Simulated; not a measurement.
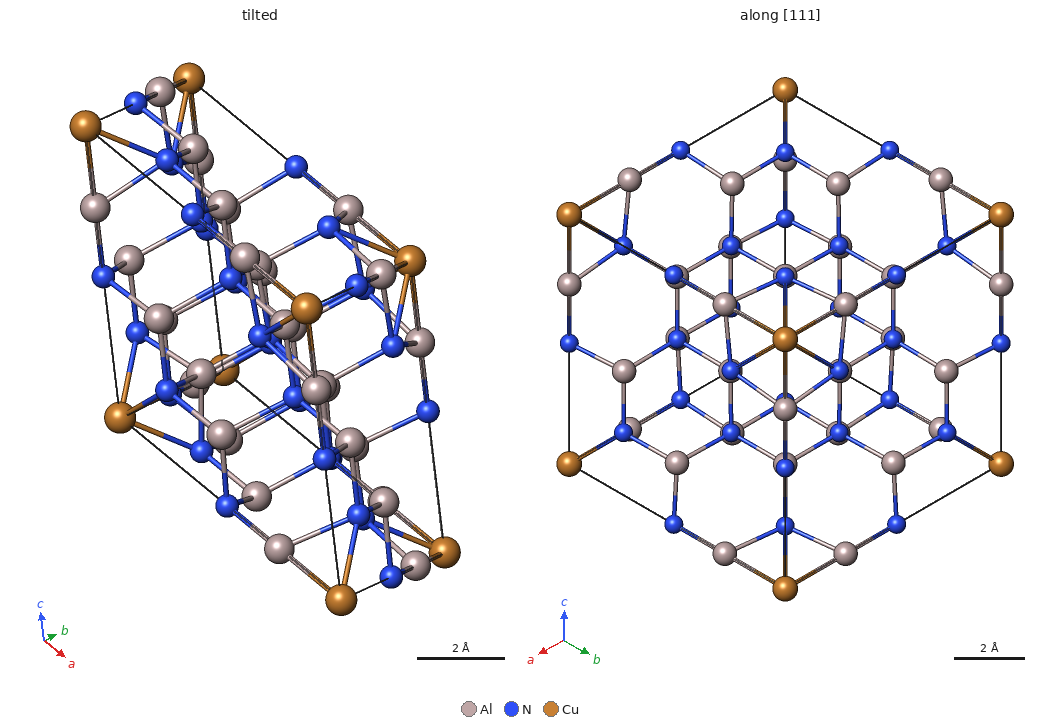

Ball-and-stick model, viewed slightly off an axis and along [111]. The wireframe shows the simulation cell.

Describe the arrangement of the atoms.

Chemical formula Al₁₆CuN₁₆. Counting shared atoms by their share gives 16 Al, 1 Cu, 16 N, or 33 atoms. Around each Cu lie six N and four Al (about 2.2 Å to N, 2.1 Å to Al). The bonds build a three-dimensional framework.

The structure was taken from a structure listed in the Materials Project, repeated into a supercell with a point defect put in. Later steps of the study changed the cell or its atoms. It went into a calculation with the program.

The PBE path search behind this (33 atoms in its input) needed 98 s on 4 threads of AMD EPYC 9R45 (Zen 5), with a peak memory of 1.6 GiB. The host was shared, and the program was a development build.
